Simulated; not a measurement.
**Geometry relaxation, with input and output: ZnSi31 (charge −1) (part 3 of 3)**

The same run, continued: ZnSi31 (defect cell, 32 atoms in the cell, total charge −1); DFT, PBE, plane waves, PAW, spin-polarised; cutoff 420 eV, 1×1×1 k-mesh, Gaussian smearing of 0.01 eV, collinear spins. The structure derives from a Materials Project entry. It belongs to a series of runs on one base structure; here: Zn on a Si site (a), charge -1, atoms relaxed at the host's cell. The settings are looser than a standard set-up, so the numbers are not reference values.

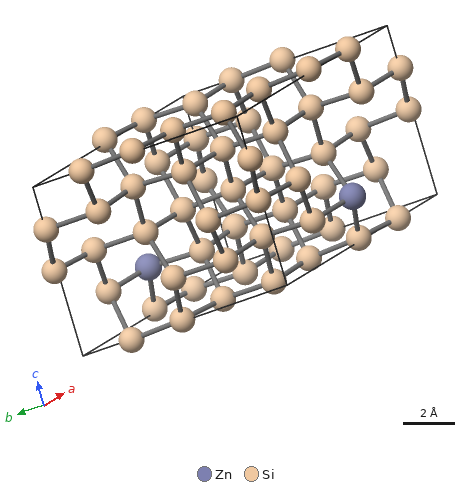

Fig. 1: The geometry at step 8 of the log (ball-and-stick view of the cell of the calculation, seen at an oblique angle).

### Trajectory as extended XYZ (Å, eV, eV/Å), 6 of the 12 frames kept, from step=1 to step=12
```
32
Lattice="-5.4701 5.4701 -5.4701 5.4701 -5.4701 -5.4701 -5.4701 -5.4701 5.4701" Properties=species:S:1:pos:R:3:forces:R:3 step=1 energy=-23016.65270
Zn   -4.1021    1.3392   -1.1847   -0.1061   0.3316  -0.4147
Si   -4.0615   -1.4702    1.5080    0.0239   0.1254  -0.2293
Si   -4.1017   -4.1028    4.1788    0.0316   0.0059  -0.0732
Si   -1.3156   -1.3603   -6.8750   -0.0108  -0.0054   0.0394
Si   -4.0845    4.1411   -4.1202   -0.1573   0.2598  -0.3397
Si   -1.2954   -4.1054   -4.1583   -0.0294   0.2042  -0.0237
Si   -1.4467   -6.8802   -1.4193   -0.0420   0.0619  -0.4332
Si    1.3635   -4.1009   -1.3230    0.0255   0.0257  -0.1856
Si    4.0553   -4.1307   -4.1529    0.0190  -0.1988  -0.1100
Si   -4.1134   -1.4227   -4.1195    0.1335  -0.0941  -0.2466
Si   -4.1031   -4.1050   -1.3262    0.0235   0.0640  -0.1061
Si   -1.4217   -1.3710   -1.4063    0.0886  -0.0302  -0.0620
Si    1.3564   -1.2816   -3.9629    0.0110  -0.0358  -0.1981
Si   -1.3043   -4.1233    1.3097    0.1336  -0.2523  -0.0143
Si   -6.7535   -1.3343   -1.4158    0.0380  -0.0030  -0.3720
Si   -1.4151    1.3530   -4.1507    0.0409   0.2230  -0.1598
Si   -5.3043    0.0354   -2.8012   -0.5718   0.2824   0.3324
Si   -5.4446   -2.6840    0.0133   -0.0267  -0.2099   0.1762
Si   -0.0497    0.0959   -2.6820    0.0067  -0.0482   0.0556
Si   -2.6558   -2.8515    2.7860   -0.0299   0.0275   0.0379
Si    0.0012   -2.6658   -0.0457    0.0134   0.0207   0.0519
Si   -8.1388   -0.0119   -0.0358   -0.0936  -0.0437   0.1079
Si   -2.8532    2.7070   -2.8442    0.4308  -0.4261   0.7016
Si    0.0155   -5.4661   -2.7443    0.0106  -0.1100   0.2933
Si   -2.8090   -0.1296    0.0342    0.2192  -0.0486   0.4193
Si   -0.0602   -8.1935   -0.0303    0.0215   0.0003   0.1107
Si    0.0147    0.0595   -8.2449    0.0764   0.0452   0.0826
Si   -2.7283   -2.8017   -2.7791   -0.0749  -0.1620   0.0404
Si    0.0794   -2.5924   -5.4132   -0.1394  -0.0844   0.0128
Si   -2.7535   -5.5158   -0.0001    0.0189   0.1211   0.2173
Si    2.7489   -2.7549   -2.7425   -0.0578   0.0473   0.2469
Si   -2.7458   -0.0619   -5.5156   -0.0267  -0.0936   0.0422
32
Lattice="-5.4701 5.4701 -5.4701 5.4701 -5.4701 -5.4701 -5.4701 -5.4701 5.4701" Properties=species:S:1:pos:R:3:forces:R:3 step=3 energy=-23016.68791 accepted=F
Zn   -4.2354    1.4813   -1.1621    0.3665  -0.5447  -0.0392
Si   -4.0525   -1.4098    1.4246    0.0757   0.0363  -0.0070
Si   -4.1145   -4.0865    4.1999    0.0477  -0.0609   0.0831
Si   -1.4638   -1.3079   -6.9289    0.1907  -0.0591   0.0548
Si   -4.0306    4.0333   -4.0292    0.0239  -0.1189   0.0190
Si   -1.3270   -4.1237   -4.1503    0.0710  -0.0609  -0.0369
Si   -1.4045   -6.8560   -1.4850    0.0004  -0.0380   0.2713
Si    1.3288   -4.0778   -1.3121   -0.0278  -0.0409   0.0825
Si    4.1783   -4.1498   -4.1596    0.0574  -0.1952   0.0432
Si   -4.0695   -1.3747   -4.0438    0.0023   0.0867   0.1359
Si   -4.1282   -4.0960   -1.2761    0.0266  -0.1520  -0.0319
Si   -1.3969   -1.3468   -1.4609   -0.0841   0.1086   0.1619
Si    1.4174   -1.3663   -4.0227   -0.0453  -0.1098  -0.1878
Si   -1.3221   -4.1579    1.2971    0.1523  -0.0944   0.0398
Si   -6.8902   -1.3522   -1.4750    0.0732   0.0473   0.2309
Si   -1.2683    1.3499   -4.1861   -0.0749  -0.3393   0.0726
Si   -5.4398    0.0425   -2.7120    0.2210   0.2177  -0.2356
Si   -5.4825   -2.6111   -0.0332    0.0826   0.0360  -0.0729
Si    0.0844    0.0456   -2.7265   -0.3113   0.0177   0.0391
Si   -2.7154   -2.8749    2.7308    0.0364   0.0038  -0.0984
Si   -0.0203   -2.6450   -0.0146   -0.0569   0.0642   0.0076
Si   -8.1938   -0.0455    0.0017    0.0060   0.0682   0.0533
Si   -2.6712    2.5337   -2.7510   -0.3833   0.2340  -0.1200
Si    0.0486   -5.4533   -2.7547    0.0103   0.0953  -0.1865
Si   -2.7381   -0.0368    0.0191   -0.1359   0.2677  -0.1818
Si   -0.0150   -8.1046   -0.0122   -0.0689  -0.0272   0.0176
Si    0.0637    0.0023   -8.1899    0.0326   0.0263  -0.1403
Si   -2.7282   -2.8707   -2.7430   -0.0695   0.2895  -0.0257
Si   -0.0984   -2.5291   -5.4306   -0.1340   0.1653   0.1617
Si   -2.7362   -5.5424   -0.0251    0.0061   0.1239  -0.0583
Si    2.7498   -2.8660   -2.7726   -0.0582  -0.0727  -0.1762
Si   -2.7558    0.0099   -5.4792   -0.0324   0.0254   0.1243
32
Lattice="-5.4701 5.4701 -5.4701 5.4701 -5.4701 -5.4701 -5.4701 -5.4701 5.4701" Properties=species:S:1:pos:R:3:forces:R:3 step=5 energy=-23016.78226 accepted=F
Zn   -4.2151    1.4449   -1.1635    0.0849  -0.1408  -0.1022
Si   -4.0338   -1.4348    1.4243   -0.0380   0.0354  -0.0484
Si   -4.1153   -4.0805    4.2038    0.0151  -0.0162  -0.0243
Si   -1.4374   -1.3020   -6.9116    0.0574  -0.1088  -0.0740
Si   -4.0264    4.0487   -4.0737   -0.0600  -0.0143  -0.0761
Si   -1.2867   -4.1292   -4.1534   -0.0637   0.0436  -0.0288
Si   -1.4325   -6.8538   -1.4622    0.0261  -0.0554   0.0028
Si    1.3179   -4.0654   -1.3118    0.0033  -0.0475  -0.1025
Si    4.1654   -4.1803   -4.1449    0.0147  -0.0385  -0.0495
Si   -4.0849   -1.3881   -4.0689   -0.0191   0.0245  -0.0393
Si   -4.1155   -4.0975   -1.3089   -0.0026  -0.0495   0.0106
Si   -1.4403   -1.3382   -1.4280   -0.0004   0.0446  -0.0217
Si    1.4016   -1.3434   -4.0189   -0.0090  -0.0656  -0.1395
Si   -1.2856   -4.1670    1.3149   -0.0167  -0.0322  -0.0629
Si   -6.8552   -1.3508   -1.4587    0.0025  -0.0153   0.0155
Si   -1.3103    1.3047   -4.1532    0.0103   0.0157  -0.0474
Si   -5.3866    0.0438   -2.7237    0.0360   0.0354   0.0565
Si   -5.4829   -2.6526   -0.0156    0.0406   0.0267   0.0085
Si    0.0488    0.0366   -2.6879   -0.0991  -0.0358   0.0168
Si   -2.6850   -2.8756    2.7369    0.0164   0.0466  -0.0031
Si   -0.0409   -2.6307   -0.0232    0.0220  -0.0148   0.0885
Si   -8.1709   -0.0183   -0.0103    0.0657  -0.0321   0.0535
Si   -2.7225    2.5777   -2.7765   -0.0887   0.1109   0.0118
Si    0.0611   -5.4756   -2.7560   -0.0294   0.0109   0.0308
Si   -2.7708   -0.0118    0.0178   -0.0070   0.0248   0.0936
Si   -0.0484   -8.1275   -0.0097    0.0183   0.0228   0.0599
Si    0.0810   -0.0084   -8.2150    0.0132   0.0174   0.0549
Si   -2.7183   -2.8439   -2.7720   -0.0282   0.0932   0.0293
Si   -0.0769   -2.5162   -5.4312    0.0020   0.0597   0.1558
Si   -2.7356   -5.5057   -0.0125    0.0379   0.0406   0.0150
Si    2.7543   -2.8502   -2.7818   -0.0509   0.0352   0.0170
Si   -2.7792    0.0049   -5.4881    0.0464  -0.0214   0.0990
32
Lattice="-5.4701 5.4701 -5.4701 5.4701 -5.4701 -5.4701 -5.4701 -5.4701 5.4701" Properties=species:S:1:pos:R:3:forces:R:3 step=8 energy=-23016.80738
Zn   -4.1926    1.4161   -1.1594    0.0215   0.0171  -0.0281
Si   -4.0450   -1.4087    1.4055   -0.0228   0.0044  -0.0080
Si   -4.1083   -4.0882    4.1875   -0.0173   0.0070  -0.0019
Si   -1.4336   -1.3363   -6.9206    0.0013  -0.0042  -0.0067
Si   -4.0472    4.0616   -4.1076   -0.0504   0.0159  -0.0172
Si   -1.3073   -4.1178   -4.1227    0.0065   0.0092  -0.0140
Si   -1.4468   -6.8777   -1.4643    0.0027  -0.0086  -0.0120
Si    1.3254   -4.0820   -1.3199   -0.0039  -0.0039  -0.0216
Si    4.1934   -4.1696   -4.1064   -0.0264   0.0210  -0.0210
Si   -4.0929   -1.3692   -4.0916   -0.0049   0.0058  -0.0085
Si   -4.0981   -4.1025   -1.2974   -0.0136   0.0103   0.0038
Si   -1.4490   -1.3342   -1.4193   -0.0055   0.0078  -0.0038
Si    1.3920   -1.3405   -4.0483   -0.0103  -0.0102  -0.0264
Si   -1.2743   -4.1753    1.3295   -0.0249   0.0182  -0.0114
Si   -6.8632   -1.3590   -1.4536   -0.0079  -0.0193  -0.0414
Si   -1.3117    1.3147   -4.1455   -0.0073   0.0068   0.0009
Si   -5.3742    0.0371   -2.7058    0.0111  -0.0214   0.0657
Si   -5.4765   -2.6522   -0.0178    0.0008   0.0017   0.0082
Si    0.0415    0.0250   -2.6907    0.0014   0.0036   0.0198
Si   -2.7057   -2.8666    2.7060    0.0209   0.0027   0.0034
Si   -0.0458   -2.6483   -0.0321    0.0245  -0.0161   0.0249
Si   -8.1581   -0.0055   -0.0070    0.0216  -0.0048   0.0088
Si   -2.7600    2.5999   -2.8035    0.0186  -0.0004   0.0100
Si    0.0452   -5.4841   -2.7443   -0.0008  -0.0057   0.0243
Si   -2.7335    0.0162    0.0514    0.0260  -0.0188  -0.0148
Si   -0.0414   -8.1358   -0.0130    0.0043  -0.0087   0.0029
Si    0.0966   -0.0198   -8.1896    0.0184  -0.0168   0.0242
Si   -2.7473   -2.8100   -2.7689   -0.0121   0.0147   0.0053
Si   -0.0792   -2.5391   -5.4245   -0.0047  -0.0054   0.0122
Si   -2.7111   -5.5014   -0.0059    0.0215  -0.0178   0.0012
Si    2.7345   -2.8360   -2.7898    0.0051   0.0136   0.0049
Si   -2.7528    0.0028   -5.4936    0.0064   0.0021   0.0164
32
Lattice="-5.4701 5.4701 -5.4701 5.4701 -5.4701 -5.4701 -5.4701 -5.4701 5.4701" Properties=species:S:1:pos:R:3:forces:R:3 step=10 energy=-23016.81193
Zn   -4.1556    1.4365   -1.1642   -0.0020  -0.0028   0.0069
Si   -4.0548   -1.3902    1.3816   -0.0120  -0.0215   0.0163
Si   -4.1021   -4.0779    4.1830   -0.0104   0.0032  -0.0020
Si   -1.4440   -1.3473   -6.9171   -0.0179   0.0046   0.0162
Si   -4.0688    4.0781   -4.1200   -0.0020  -0.0163   0.0121
Si   -1.3090   -4.1233   -4.1199   -0.0091  -0.0131   0.0177
Si   -1.4441   -6.8833   -1.4660   -0.0182  -0.0177  -0.0229
Si    1.3349   -4.0804   -1.3211   -0.0014  -0.0008   0.0045
Si    4.1977   -4.1694   -4.0967   -0.0118  -0.0141  -0.0040
Si   -4.1055   -1.3578   -4.0902   -0.0082  -0.0172   0.0001
Si   -4.0860   -4.0971   -1.2911   -0.0018  -0.0066   0.0011
Si   -1.4428   -1.3564   -1.4200   -0.0055  -0.0128   0.0274
Si    1.3780   -1.3350   -4.0667   -0.0132  -0.0170   0.0050
Si   -1.2713   -4.1863    1.3552   -0.0052  -0.0021  -0.0003
Si   -6.8761   -1.3787   -1.4564   -0.0152  -0.0183  -0.0081
Si   -1.3112    1.3119   -4.1362   -0.0047  -0.0075   0.0078
Si   -5.3684    0.0299   -2.6648   -0.0003  -0.0009   0.0138
Si   -5.4818   -2.6613   -0.0173    0.0044   0.0102  -0.0089
Si    0.0434    0.0215   -2.6784    0.0255   0.0011  -0.0027
Si   -2.7198   -2.8512    2.6863    0.0100   0.0040  -0.0025
Si   -0.0473   -2.6704   -0.0224   -0.0004   0.0082  -0.0201
Si   -8.1566   -0.0048   -0.0129   -0.0067   0.0108  -0.0083
Si   -2.7619    2.6233   -2.8265    0.0265   0.0290   0.0142
Si    0.0486   -5.4842   -2.7345    0.0122   0.0028  -0.0005
Si   -2.7068    0.0174    0.0398    0.0162   0.0177  -0.0217
Si   -0.0421   -8.1397   -0.0098    0.0149   0.0123   0.0031
Si    0.0959   -0.0211   -8.1659    0.0105   0.0054  -0.0050
Si   -2.7565   -2.8054   -2.7811    0.0038   0.0104  -0.0075
Si   -0.0842   -2.5536   -5.4294    0.0115   0.0068  -0.0286
Si   -2.6974   -5.5031   -0.0029    0.0036   0.0147   0.0030
Si    2.7186   -2.8309   -2.8098    0.0082   0.0177   0.0070
Si   -2.7500    0.0038   -5.4879   -0.0012   0.0097  -0.0128
32
Lattice="-5.4701 5.4701 -5.4701 5.4701 -5.4701 -5.4701 -5.4701 -5.4701 5.4701" Properties=species:S:1:pos:R:3:forces:R:3 step=12 energy=-23016.81349
Zn   -4.1427    1.4432   -1.1734   -0.0138  -0.0105  -0.0001
Si   -4.0601   -1.3877    1.3693   -0.0010  -0.0024  -0.0003
Si   -4.1022   -4.0683    4.1779    0.0014  -0.0091   0.0006
Si   -1.4554   -1.3423   -6.9111    0.0024  -0.0075   0.0076
Si   -4.0741    4.0769   -4.1164   -0.0031  -0.0025  -0.0025
Si   -1.3088   -4.1285   -4.1227   -0.0028  -0.0082   0.0027
Si   -1.4392   -6.8749   -1.4663   -0.0051  -0.0110   0.0050
Si    1.3394   -4.0763   -1.3234    0.0029  -0.0015  -0.0044
Si    4.1994   -4.1725   -4.0991    0.0080  -0.0126   0.0027
Si   -4.1120   -1.3563   -4.0843   -0.0080  -0.0085  -0.0045
Si   -4.0814   -4.0935   -1.2942   -0.0019  -0.0083   0.0025
Si   -1.4373   -1.3660   -1.4137    0.0019  -0.0025   0.0125
Si    1.3702   -1.3413   -4.0784   -0.0027   0.0025   0.0017
Si   -1.2694   -4.1921    1.3668   -0.0023  -0.0150  -0.0007
Si   -6.8917   -1.3888   -1.4535    0.0039   0.0017  -0.0011
Si   -1.3069    1.3073   -4.1278    0.0057  -0.0109  -0.0089
Si   -5.3734    0.0198   -2.6427    0.0003   0.0071   0.0073
Si   -5.4866   -2.6674   -0.0210    0.0001   0.0093  -0.0041
Si    0.0513    0.0138   -2.6725   -0.0040   0.0001   0.0021
Si   -2.7207   -2.8412    2.6792    0.0013   0.0084   0.0028
Si   -0.0453   -2.6796   -0.0166   -0.0055   0.0006  -0.0071
Si   -8.1666   -0.0028   -0.0139    0.0037  -0.0005  -0.0020
Si   -2.7475    2.6365   -2.8259    0.0108   0.0229   0.0028
Si    0.0562   -5.4818   -2.7337   -0.0079  -0.0026  -0.0014
Si   -2.6994    0.0188    0.0299    0.0042   0.0125  -0.0033
Si   -0.0421   -8.1360   -0.0093    0.0098   0.0052  -0.0088
Si    0.0945   -0.0227   -8.1582   -0.0047   0.0063   0.0062
Si   -2.7520   -2.8022   -2.7861    0.0061   0.0025   0.0005
Si   -0.0877   -2.5606   -5.4427    0.0079   0.0102  -0.0140
Si   -2.6958   -5.4997   -0.0001   -0.0031   0.0178  -0.0054
Si    2.7157   -2.8301   -2.8203   -0.0020   0.0045   0.0103
Si   -2.7553    0.0100   -5.4795   -0.0024   0.0019   0.0011
```

The PBE relaxation behind this (32 atoms in its input) needed 49 s on 4 threads of Arm Neoverse V2, with a peak memory of 0.84 GiB. Command: `dft run input.yaml --threads 4 --pin off --max-ram 8192MiB --backend cpu --events-out ev --progress --plain --runs-dir out`. The machine was shared, and the program was a development build.
